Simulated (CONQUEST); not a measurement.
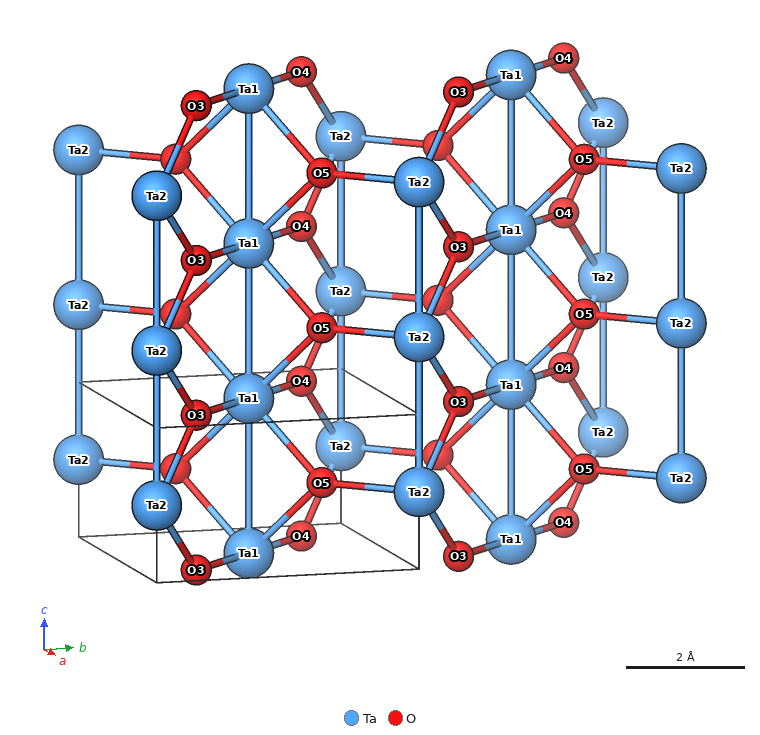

**Figure 1.** The input geometry (ball-and-stick view of the cell of the calculation, set on other vectors, repeated 1 × 2 × 3, seen slightly off an axis; atoms are numbered from 1 in the order of the input).

TaO2: single-point calculation

The run: single-point calculation of TaO2 (P4₂/mnm, 6 atoms in the cell). Method and program: Kohn-Sham DFT of a periodic cell, PBEsol, PseudoDojo NC PBEsol (CONQUEST 1.3).

The structure derives from a Materials Project entry. The run did not end well. It belongs to a series of runs on one base structure; here: volume scaled by 0.8.

### What the program printed
```
Simulation cell dimensions:     5.0454 a0 x     8.7839 a0 x     8.7839 a0

      Atomic coordinates (a0)
         Atom         X         Y         Z  Species
            1    0.0000    4.3919    4.3919        1
            2    2.5227    0.0000    0.0000        1
            3    0.0000    6.8978    1.8861        2
            4    0.0000    1.8861    6.8978        2
            5    2.5227    6.2780    6.2780        2
            6    2.5227    2.5058    2.5058        2
        This calculation includes non-local pseudopotentials,
         with a maximum core radius of      7.69991177

WARNING: S range greater than L !     16.250155180620     14.000000000000

    Job title: TaO2
    Job to be run: static calculation

    Ground state search:
      Support functions represented with PAO basis
      1:1 PAO to SF mapping
      Non-spin-polarised electrons
      Solving for the K matrix using order N with LNV

    Integration grid size:     24 x   40 x   40

    Integration grid spacing:  0.210 a0 x 0.220 a0 x 0.220 a0

    Number of species:  2
    --------------------------------------------------------
    |   #  mass (au)  Charge (e)  SF Rad (a0)  NSF  Label  |
    --------------------------------------------------------
    |   1    180.950      13.000        8.125   10  Ta     |
    |   2     16.000       6.000        5.270    4  O      |
    --------------------------------------------------------
          SCF tolerance:                 0.00001000
          SCF iterations:                30
          O(N) tolerance:                0.00000100
          O(N) iterations:               60

          Density Matrix range  = 14.0000 a0
    LibXC version:  6. 2. 2
    Using the GGA functional Perdew, Burke & Ernzerhof SOL
    Using the GGA functional Perdew, Burke & Ernzerhof SOL

           radial cut-off to be used is taken to be max PAO cut-off radius for this species:    7.699912

           greatest ang. mom. for making density from PAOs:  2

           radial cut-off to be used is taken to be max PAO cut-off radius for this species:    4.856058

           greatest ang. mom. for making density from PAOs:  1
    Minimum blocs/proc is      600. Maximum blocs/proc is      600
    set_atom_dens: In set_atomic_density, electrons :      50.000000000000
    InvS: starting loop
    InvS: Iter:   1   omega:      0.94639 deltaomega:      0.94639 R:      0.16214
    InvS: Iter:   2   omega:      0.89956 deltaomega:     -0.04682 R:      0.15808
    InvS: Iter:   3   omega:      0.82077 deltaomega:     -0.07879 R:      0.15099
    InvS: Iter:   4   omega:      0.70214 deltaomega:     -0.11863 R:      0.13966
    InvS: Iter:   5   omega:      0.54859 deltaomega:     -0.15355 R:      0.12344
    InvS: Iter:   6   omega:      0.38254 deltaomega:     -0.16605 R:      0.10308
    InvS: Iter:   7   omega:      0.23506 deltaomega:     -0.14748 R:      0.08081
    InvS: Iter:   8   omega:      0.12907 deltaomega:     -0.10599 R:      0.05988
    InvS: Iter:   9   omega:      0.06674 deltaomega:     -0.06233 R:      0.04306
    InvS: Iter:  10   omega:      0.03439 deltaomega:     -0.03235 R:      0.03091
    InvS: Iter:  11   omega:      0.02035 deltaomega:     -0.01404 R:      0.02378
    InvS: Iter:  12   omega:      0.01503 deltaomega:     -0.00532 R:      0.02044
    InvS: Iter:  13   omega:      0.01184 deltaomega:     -0.00319 R:      0.01814
    InvS: Iter:  14   omega:      0.00855 deltaomega:     -0.00329 R:      0.01541
    InvS: Iter:  15   omega:      0.01939 deltaomega:      0.01084 R:      0.02321
    InvS: truncation error reached after  15 iterations

    Screened ion int: energy:    -140.180583027133 Ha

    new_SC_potl: Starting.  Tolerance:  0.10000E-04

    PulayMixSC: Starting Pulay mixing, A_up =  0.500 A_dn =  0.500
    PulayMixSC: Spin non-polarised calculation.

    FindDM: tol:    0.0000010000  number of L iterations:    60
    InitMcW: electrons:       50.00 orbitals:       72.00
    InitMcW: SX is           35.681766
    InitMcW: SX/no is         0.991160
    InitMcW: mubar, lambda for spin = 1 are:        -0.432816        0.928647
    McWMin: iteration   1 energy for spin 1      -17.430432 Ha mid-point:         0.688539
    McWMin: iteration   2 energy for spin 1      -17.644775 Ha mid-point:         0.692519
    McWMin: iteration   3 energy for spin 1      -17.925100 Ha mid-point:         0.700287
    McWMin: iteration   4 energy for spin 1      -18.226780 Ha mid-point:         0.694109
    McWMin: iteration   5 energy for spin 1      -18.540161 Ha mid-point:         0.692386
    McWMin: iteration   6 energy for spin 1      -18.889281 Ha mid-point:         0.695022
    McWMin: iteration   7 energy for spin 1      -19.286492 Ha mid-point:         0.692896
    McWMin: iteration   8 energy for spin 1      -19.735423 Ha mid-point:         0.687520
    McWMin: iteration   9 energy for spin 1      -20.229429 Ha mid-point:         0.678758
    McWMin: iteration  10 energy for spin 1      -20.752710 Ha mid-point:         0.666577
    McWMin: iteration  11 energy for spin 1      -21.287240 Ha mid-point:         0.651793
    McWMin: iteration  12 energy for spin 1      -21.819785 Ha mid-point:         0.633742
    McWMin: iteration  13 energy for spin 1      -22.328916 Ha mid-point:         0.613021
    McWMin: iteration  14 energy for spin 1      -22.772532 Ha mid-point:         0.594194
    McWMin: iteration  15 energy for spin 1      -23.102355 Ha mid-point:         0.576951
    McWMin: iteration  16 energy for spin 1      -23.315839 Ha mid-point:         0.548236
    McWMin: iteration  17 energy for spin 1      -23.451411 Ha mid-point:         0.498626
    McWMin: iteration  18 energy for spin 1      -23.520901 Ha mid-point:         0.451365
    McWMin: iteration  19 energy for spin 1      -23.562712 Ha mid-point:         0.438906
    McWMin: iteration  20 energy for spin 1      -23.585135 Ha mid-point:         0.430580
    McWMin: iteration  21 energy for spin 1      -23.596181 Ha mid-point:         0.420199
    McWMin: iteration  22 energy for spin 1      -23.600867 Ha mid-point:         0.416491
    McWMin: iteration  23 energy for spin 1      -23.602016 Ha mid-point:         0.417888
    McWMin: rounding error found, spin:   1        0.417888      -23.602016        0.419762      -23.601662
    McWMin: after  24 iterations, energy is       -47.203324 Ha

    earlyDM: starting
    earlyDM: iteration:   1 Energy:       -47.215127 Ha Residual:     0.893118E+00
    earlyDM: dE        -0.044179 Ha linearity:         0.010017
    earlyDM: iteration:   2 Energy:       -47.259357 Ha Residual:     0.859676E+00
    earlyDM: transition to lateDM after   2 iterations
    lateDM:  iteration:   1 Energy:       -47.259357 Ha Residual:     0.642685E+00
    lateDM: R2 is     0.787076E+00
    lateDM: Residual before electron gradient correction:     0.809007E+00
    lateDM: New residual:     0.493570E+00
    lateDM:  iteration:   2 Energy:       -47.591637 Ha Residual:     0.493570E+00
    lateDM: R2 is     0.787586E+00
    lateDM: Residual before electron gradient correction:     0.913909E+00
    lateDM: New residual:     0.400141E+00
    lateDM:  iteration:   3 Energy:       -47.835704 Ha Residual:     0.400141E+00
    lateDM: R2 is     0.592069E+00
    lateDM: Residual before electron gradient correction:     0.150474E+01
    lateDM: New residual:     0.323285E+00
    lateDM:  iteration:   4 Energy:       -48.093568 Ha Residual:     0.323285E+00
    lateDM: R2 is     0.567363E+00
    lateDM: Residual before electron gradient correction:     0.247078E+01
    lateDM: New residual:     0.333976E+00
    lateDM:  iteration:   5 Energy:       -48.207246 Ha Residual:     0.333976E+00
    lateDM: R2 is     0.579368E+00
    lateDM: Residual before electron gradient correction:     0.213895E+01
    lateDM: New residual:     0.334048E+00
    lateDM:  iteration:   6 Energy:       -48.162139 Ha Residual:     0.334048E+00
    lateDM: R2 is     0.574820E+00
    lateDM: Residual before electron gradient correction:     0.179387E+01
    lateDM: New residual:     0.315253E+00
    lateDM:  iteration:   7 Energy:       -48.161807 Ha Residual:     0.315253E+00
    lateDM: R2 is     0.560969E+00
    lateDM: Residual before electron gradient correction:     0.170954E+01
    lateDM: New residual:     0.284362E+00
    lateDM:  iteration:   8 Energy:       -48.248809 Ha Residual:     0.284362E+00
    lateDM: R2 is     0.514520E+00
    lateDM: Residual before electron gradient correction:     0.212094E+01
    lateDM: New residual:     0.229508E+00
    lateDM:  iteration:   9 Energy:       -48.472576 Ha Residual:     0.229508E+00
    lateDM: R2 is     0.537774E+00
    lateDM: Residual before electron gradient correction:     0.263065E+01
    lateDM: New residual:     0.201063E+00
    lateDM:  iteration:  10 Energy:       -48.583732 Ha Residual:     0.201063E+00
    lateDM: R2 is     0.510559E+00
    lateDM: Residual before electron gradient correction:     0.288803E+01
    lateDM: New residual:     0.196320E+00
    lateDM:  iteration:  11 Energy:       -48.599080 Ha Residual:     0.196320E+00
    lateDM: R2 is     0.445185E+00
    lateDM: Residual before electron gradient correction:     0.231953E+01
    lateDM: New residual:     0.192023E+00
    lateDM:  iteration:  12 Energy:       -48.547223 Ha Residual:     0.192023E+00
    lateDM: R2 is     0.438273E+00
    lateDM: Residual before electron gradient correction:     0.149756E+01
    lateDM: New residual:     0.168882E+00
    lateDM:  iteration:  13 Energy:       -48.542125 Ha Residual:     0.168882E+00
    lateDM: R2 is     0.405027E+00
    lateDM: Residual before electron gradient correction:     0.116714E+01
    lateDM: New residual:     0.135025E+00
    lateDM:  iteration:  14 Energy:       -48.611401 Ha Residual:     0.135025E+00
    lateDM: R2 is     0.364588E+00
    lateDM: Residual before electron gradient correction:     0.892462E+00
    lateDM: New residual:     0.127599E+00
    lateDM:  iteration:  15 Energy:       -48.637725 Ha Residual:     0.127599E+00
    lateDM: R2 is     0.324049E+00
    lateDM: Residual before electron gradient correction:     0.744319E+00
    lateDM: New residual:     0.110821E+00
    lateDM:  iteration:  16 Energy:       -48.698990 Ha Residual:     0.110821E+00
    lateDM: R2 is     0.341454E+00
    lateDM: Residual before electron gradient correction:     0.655312E+00
    lateDM: New residual:     0.858612E-01
    lateDM:  iteration:  17 Energy:       -48.739656 Ha Residual:     0.858612E-01
    lateDM: R2 is     0.332019E+00
    lateDM: Residual before electron gradient correction:     0.641687E+00
    lateDM: New residual:     0.745447E-01
    lateDM:  iteration:  18 Energy:       -48.777413 Ha Residual:     0.745447E-01
    lateDM: R2 is     0.333539E+00
    lateDM: Residual before electron gradient correction:     0.646324E+00
    lateDM: New residual:     0.653507E-01
    lateDM:  iteration:  19 Energy:       -48.821723 Ha Residual:     0.653507E-01
    lateDM: R2 is     0.429410E+00
    lateDM: Residual before electron gradient correction:     0.639321E+00
    lateDM: New residual:     0.642627E-01
    lateDM:  iteration:  20 Energy:       -48.824766 Ha Residual:     0.642627E-01
    lateDM: R2 is     0.251997E+00
    lateDM: Residual before electron gradient correction:     0.694766E+00
    lateDM: New residual:     0.559929E-01
    lateDM:  iteration:  21 Energy:       -48.863498 Ha Residual:     0.559929E-01
    lateDM: R2 is     0.261024E+00
    lateDM: Residual before electron gradient correction:     0.754527E+00
    lateDM: New residual:     0.506655E-01
    lateDM:  iteration:  22 Energy:       -48.900503 Ha Residual:     0.506655E-01
    lateDM: R2 is     0.334280E+00
    lateDM: Residual before electron gradient correction:     0.752973E+00
    lateDM: New residual:     0.504705E-01
    lateDM:  iteration:  23 Energy:       -48.899894 Ha Residual:     0.504705E-01
    lateDM: R2 is     0.224485E+00
    lateDM: Residual before electron gradient correction:     0.792508E+00
    lateDM: New residual:     0.466313E-01
    lateDM:  iteration:  24 Energy:       -48.927077 Ha Residual:     0.466313E-01
    lateDM: R2 is     0.331099E+00
    lateDM: Residual before electron gradient correction:     0.793114E+00
    lateDM: New residual:     0.466309E-01
    lateDM:  iteration:  25 Energy:       -48.927653 Ha Residual:     0.466309E-01
    lateDM: R2 is     0.215982E+00
    lateDM: Residual before electron gradient correction:     0.796301E+00
    lateDM: New residual:     0.466067E-01
    lateDM:  iteration:  26 Energy:       -48.928926 Ha Residual:     0.466067E-01
    lateDM: R2 is     0.216372E+00
    lateDM: Residual before electron gradient correction:     0.801691E+00
    lateDM: New residual:     0.467051E-01

    lateDM: reset since failed to reduce residual after  26 iterations with energy and residual:       -48.931159 Ha     0.467051E-01
```

### File coords.dat
```
    5.0454471621     0.0000000000     0.0000000000
    0.0000000000     8.7838676652     0.0000000000
    0.0000000000     0.0000000000     8.7838676652
6
  0.0000000000   0.5000000000   0.5000000000 1 T T T
  0.5000000000   0.0000000000   0.0000000000 1 T T T
  0.0000000000   0.7852760000   0.2147240000 2 T T T
  0.0000000000   0.2147240000   0.7852760000 2 T T T
  0.5000000000   0.7147240000   0.7147240000 2 T T T
  0.5000000000   0.2852760000   0.2852760000 2 T T T
```

This output came from the following input.

### The input
```
IO.Title TaO2
IO.Coordinates coords.dat
IO.FractionalAtomicCoords T
IO.Iprint 2
IO.Iprint_init 1
General.NumberOfSpecies 2
General.PseudopotentialType hamann
AtomMove.TypeOfRun static
AtomMove.FullStress T
Grid.GridCutoff 100
DM.SolutionMethod ordern
DM.L_range 14
DM.LVariations 60
minE.LTolerance 1e-6
minE.SCTolerance 1e-5
SC.MaxIters 30
IO.AtomChargeOutput T
%block ChemicalSpeciesLabel
1 180.950 Ta
2 16.000 O
%endblock
```

Launch command:
```bash
OMP_NUM_THREADS=1 Conquest
```

### Outcome

| quantity | value |
| --- | --- |
| outcome | stopped at the time limit |
| space group (tolerance 0.01 Å) | P4₂/mnm (136) |
| hardware | 1 thread of Intel Xeon (Sapphire Rapids), 16 GiB of memory available, shared host |
| wall time | 4.9 min |
| peak memory | 0.23 GiB |

### What went wrong

The run was cut off by its time limit, so the output is incomplete. Notes on the run: InvS: truncation error reached after  15 iterations. Points of doubt noted for this run: small atomic basis.
